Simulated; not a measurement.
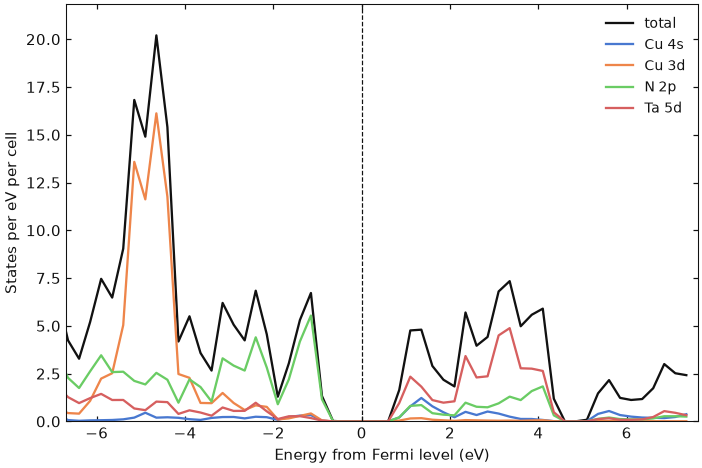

What does this figure show?

Density of states of TaCuN2, space group R-3m, 8 atoms in the cell, a database entry, rescaled. Computed with an electronic-structure code: DFT with PBE, PAW plane waves, Ueff = 6.99 eV on Cu d, spin-polarised, 7×7×4 k mesh, 420 eV cutoff. Energies are counted from the Fermi level. The partial curves are projected on Löwdin-orthogonalised atomic shells.

There is a gap; over the k points computed it is 1.13 eV. By projected weight, the top eV of the valence band is N 2p (85 %); the bottom eV of the conduction band is Ta 5d (50 %), Cu 4s (25 %) and N 2p (20 %). Over the range shown, the centre of the Cu 3d weight lies 4.6 eV below the Fermi level, and the shell is essentially full. The tallest peak in the window is at −4.7 eV; by projected weight it is Cu 3d (80 %) and N 2p (15 %).

The atoms aren't at rest in this cell (largest force 6.0 eV/Å), so the relaxed material can differ. The run started without moments. The cell is at 24 GPa in this functional. Spin-orbit coupling is left out, which matters for Ta.

Run time: the run behind this (8 atoms in its input) took 3.3 min (wall time) on one thread (processor not recorded). The program was a development build.
